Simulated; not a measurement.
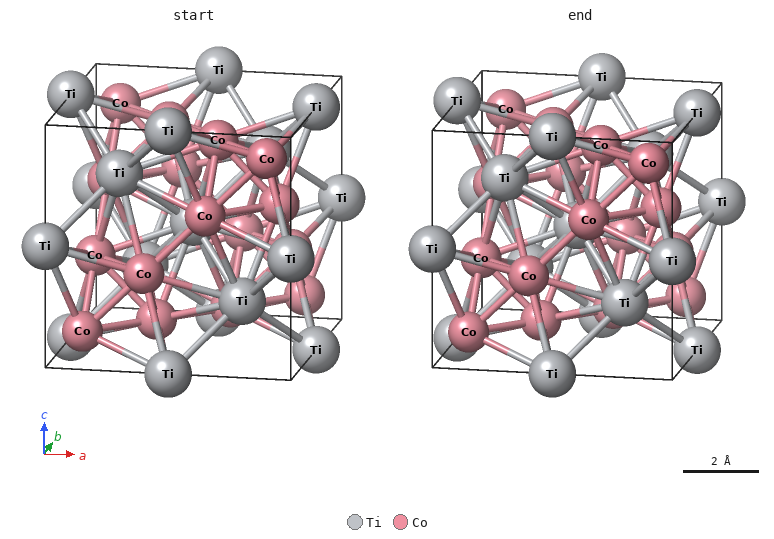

The structure of crystalline TiCo2 (set up in Fd-3m) (coarse preliminary run) before (left) and after (right) a relaxation, at one scale.

The picture is a ball-and-stick view of the conventional cell (4 times the calculation's cell), seen slightly off an axis. Lengths and directions refer to the drawn axes.

The calculation used an electronic-structure code, DFT PBEsol, scalar-relativistic, plane waves, PAW.

Input file:
```yaml
crystal:
  lattice:
    - [0.0, 3.352, 3.352]
    - [3.352, 0.0, 3.352]
    - [3.352, 3.352, 0.0]
  atoms:
    - { symbol: Ti, position: [0.5, 0.5, 0.5], spin: -0.33 }
    - { symbol: Ti, position: [0.75, 0.75, 0.75], spin: -0.33 }
    - { symbol: Co, position: [0.125, 0.125, 0.125], spin: 0.85 }
    - { symbol: Co, position: [0.625, 0.125, 0.125], spin: 0.85 }
    - { symbol: Co, position: [0.125, 0.125, 0.625], spin: 0.85 }
    - { symbol: Co, position: [0.125, 0.625, 0.125], spin: 0.85 }
basis:
  ecutwfc: 420
kpoints:
  mp_grid: { grid: [6, 6, 6] }
hamiltonian:
  xc: pbesol
scf:
  occupations: { method: gaussian, width: 0.1 }
output:
  forces: true
  stress: true
  eigenvalues: true
  populations: true
magnetization:
  spin_polarized: true
relax:
  adjacent_minimum: "off"
  f_tol: 0.05
  max_steps: 80
  cell: { stress_tol: 0.5 }
```

Command:
```bash
dft run input.yaml --threads 2 --pin off --max-ram 5120MiB --backend cpu --events-out ev --progress --plain --runs-dir out
```

Q: Summarise the run.

A: The atoms keep their places relative to the cell (all moves are under 0.005 Å). The drawn cell changes as follows: a = b = c 6.704 → 6.553 Å (−2.3 %); the volume changes by −6.6 %. Near-neighbour distances that change, for instance: Ti1–Ti2 2.903 → 2.837 Å, Ti1–Co3 2.779 → 2.717 Å, Co3–Co4 2.370 → 2.317 Å. The space group stays Fd-3m (No. 227). Over 3 accepted moves (4 points after the start) the energy falls by 35.0 meV per atom. All forces vanish by symmetry, so only the cell relaxes. The pressure goes from −11.48 to 0.06 GPa. The SCF was repeated once at an unchanged geometry on a basis and grid sized afresh for the cell, which shifted the energy by 0.4 meV per atom at most. The program noted that the starting moments weren't kept.

Cost: a run of the PBEsol cell relaxation behind this (6 atoms in its input) took 30 s of wall time on 2 threads of Intel Xeon Platinum 8488C (Sapphire Rapids), with a peak memory of 0.55 GiB. The host was shared, so the time is rough. The program was a development build.
